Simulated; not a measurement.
Single-point calculation of TaN (part 1 of 3)

TaN (P6/mmm, 6 atoms in the cell), computed with DFT PBE, scalar-relativistic, plane waves, PAW, spin-polarised.

The structure derives from an entry of the Crystallography Open Database. It belongs to a series of runs on one base structure; here: random orbitals: random, high filling.

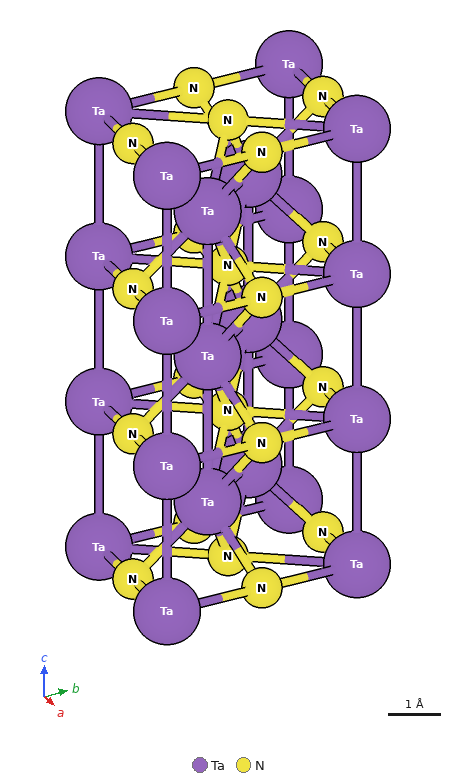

Figure 1. The structure (ball-and-stick view of the cell of the calculation, repeated 1 × 1 × 3, seen slightly off an axis).

### Summary

| quantity | value |
| --- | --- |
| outcome | converged |
| space group (tolerance 0.01 Å) | P6/mmm (191) |
| electrons treated | 54 |
| free energy | −30953.0315 eV |
| Fermi energy | 19.723 eV |
| gap on the k-point mesh | none (metallic) |
| net moment of the cell | 0.00 μB |
| integrated absolute moment | 0.00 μB |
| pressure | 10.43 GPa |
| largest force (length of the vector) | under 0.001 eV/Å |
| hardware | 4 threads of Intel Xeon (Emerald Rapids), 16 GiB of memory available, shared host |
| wall time | 21 s (CPU time 80 s) |
| peak memory | 0.6 GiB |

### Remarks

The program warns: starting moments were lost or changed; the typed occupations were not kept; the occupation matrices lower the symmetry. Spin–orbit coupling is left out, which matters for Ta. The cell is under a pressure of 10.4 GPa at this level, so it is not at its volume of zero pressure.

### Input
```yaml
crystal:
  lattice:
    - [5.1850002, 0.0, 0.0]
    - [-2.5925001, 4.49034189, 0.0]
    - [0.0, 0.0, 2.90800053]
  atoms:
    - { symbol: Ta, position: [0.0, 0.0, 0.0], spin: 2.0 }
    - { symbol: Ta, position: [0.3333333333, 0.6666666667, 0.5], spin: 2.0 }
    - { symbol: Ta, position: [0.6666666667, 0.3333333333, 0.5], spin: 2.0 }
    - { symbol: "N", position: [0.5, 0.0, 0.0] }
    - { symbol: "N", position: [0.5, 0.5, 0.0] }
    - { symbol: "N", position: [0.0, 0.5, 0.0] }
basis:
  ecutwfc: 420
  ecutrho_ratio: 4
kpoints:
  mp_grid: { grid: [4, 4, 7] }
hamiltonian:
  xc: pbe
  hubbard:
    sites:
      - { site: 0, l: d, u_eff: 0.0, starting_ns: [{ spin: up, occupation_matrix: s0up }, { spin: down, occupation_matrix: s0down }] }
      - { site: 1, l: d, u_eff: 0.0, starting_ns: [{ spin: up, occupation_matrix: s1up }, { spin: down, occupation_matrix: s1down }] }
      - { site: 2, l: d, u_eff: 0.0, starting_ns: [{ spin: up, occupation_matrix: s2up }, { spin: down, occupation_matrix: s2down }] }
    occupation_matrices:
      s0up:
        matrix:
          - [0.20926, 0.30434, -0.06073, -0.06792, 0.20749]
          - [0.30434, 0.5463, 0.05517, -0.01019, 0.35668]
          - [-0.06073, 0.05517, 0.6724, 0.43197, 0.02878]
          - [-0.06792, -0.01019, 0.43197, 0.3102, -0.01266]
          - [0.20749, 0.35668, 0.02878, -0.01266, 0.26184]
      s0down:
        matrix:
          - [0.02, 0.0, 0.0, 0.0, 0.0]
          - [0.0, 0.02, 0.0, 0.0, 0.0]
          - [0.0, 0.0, 0.02, 0.0, 0.0]
          - [0.0, 0.0, 0.0, 0.02, 0.0]
          - [0.0, 0.0, 0.0, 0.0, 0.02]
      s1up:
        matrix:
          - [0.03704, 0.03955, 0.0, 0.11422, -0.0359]
          - [0.03955, 0.80471, 0.32545, 0.08892, 0.11963]
          - [0.0, 0.32545, 0.17285, -0.08271, 0.09531]
          - [0.11422, 0.08892, -0.08271, 0.83032, -0.29222]
          - [-0.0359, 0.11963, 0.09531, -0.29222, 0.15508]
      s1down:
        matrix:
          - [0.02, 0.0, 0.0, 0.0, 0.0]
          - [0.0, 0.02, 0.0, 0.0, 0.0]
          - [0.0, 0.0, 0.02, 0.0, 0.0]
          - [0.0, 0.0, 0.0, 0.02, 0.0]
          - [0.0, 0.0, 0.0, 0.0, 0.02]
      s2up:
        matrix:
          - [0.67874, -0.28234, -0.00505, 0.02481, -0.33393]
          - [-0.28234, 0.14115, -0.00787, -0.0165, 0.14272]
          - [-0.00505, -0.00787, 0.72699, 0.41322, 0.03108]
          - [0.02481, -0.0165, 0.41322, 0.26269, 0.0041]
          - [-0.33393, 0.14272, 0.03108, 0.0041, 0.19042]
      s2down:
        matrix:
          - [0.02, 0.0, 0.0, 0.0, 0.0]
          - [0.0, 0.02, 0.0, 0.0, 0.0]
          - [0.0, 0.0, 0.02, 0.0, 0.0]
          - [0.0, 0.0, 0.0, 0.02, 0.0]
          - [0.0, 0.0, 0.0, 0.0, 0.02]
    ns_hold: { iters: 12 }
scf:
  occupations: { method: gaussian, width: 0.05 }
  lower_state_search: "off"
  max_iter: 150
output:
  forces: true
  stress: true
  eigenvalues: true
  populations: true
  hubbard: { sites: [{ site: 0, l: d }, { site: 1, l: d }, { site: 2, l: d }] }
  write_density: true
  write_potential: true
  elf: true
  volumetric_format: npy
magnetization:
  spin_polarized: true
```

Run as:
```bash
dft run input.yaml --threads 4 --pin off --max-ram 6144MiB --backend cpu --events-out ev --progress --plain --runs-dir out
```

### Output
```
Warning: crystal.symmetry: narrowed to the stabiliser of the occupation matrices — unitary ops 24 → 1; lowered by the specified shells (site 0, l: d), (site 1, l: d), (site 2, l: d); largest admitted image defect 4.4e-16, smallest excluded 4.3e-1 — at a splitting's scale: the group the occupation matrices' own texture admits
Ta: projections on atomic orbitals take those of the free atom [Kr 4d10 4f14] 5s2 5p6 5d3 6s2, of charge +0.00 (hamiltonian.pseudopotentials.projection_atoms); the dataset's partial waves leave at most 6.0e-5 of an orbital's norm unspanned inside its sphere
N: projections on atomic orbitals take those of the free atom [He] 2s2 2p3, of charge +0.00 (hamiltonian.pseudopotentials.projection_atoms); the dataset's partial waves leave at most 9.3e-9 of an orbital's norm unspanned inside its sphere
Engine: dft, x86_64-unknown-linux-gnu
Pseudopotentials: kind: paw
Pseudopotential: Ta, paw, valence charge 13, recommended cutoff 420 eV (normal), Ta.paw
Pseudopotential: N, paw, valence charge 5, recommended cutoff 420 eV (normal), N.paw
Functional definition: PBE
  parameter kappa = 0.804
  parameter beta = 0.06672455060314922
  exchange = pbe_x(kappa = kappa, mu = beta*pi^2/3)
  correlation = pbe_c(beta = beta)
Crystal: 6 atoms, lattice volume = 67.705 Å³
Basis set: ecut = 420 eV, 1287 PW (Γ), exchange–correlation on 72×72×40 points (8 copies of the dense FFT grid, shifted against one another)
Bands: 36, of which v1, the nominal top of the filled ones, is band 27 counted from 1 (26 counted from 0)
Symmetry: 1 space group operations
k-points: 58 of 112 (time reversal used)
Non-local potential: Ta, projectors of the file, l = 0: 3, l = 1: 2, l = 2: 2, l = 3: 1
Non-local potential: N, projectors of the file, l = 0: 2, l = 1: 2, l = 2: 1
PAW form: soft (Blöchl's): semilocal exchange-correlation on the pseudo side does not see the compensation charge
PAW one-centre angular grid: Ta, 590 points (default); XC on 64 Gauss nodes
PAW one-centre angular grid: N, 110 points (default); XC on 64 Gauss nodes
Initial density: superposition of atomic densities (chi_scale 0.1, normalization cell, long waves kept (reshape's long-wave potential 0.02 eV rms))
Starting moments: Σ|m| = 6 μB on 3 of 6 sites
Initial wavefunctions: pseudopotential atomic-orbital guess
Functional: x = pbe(κ = 0.804, μ = 0.2195149727645171), c = pbe(β = 0.06672455060314922)
```
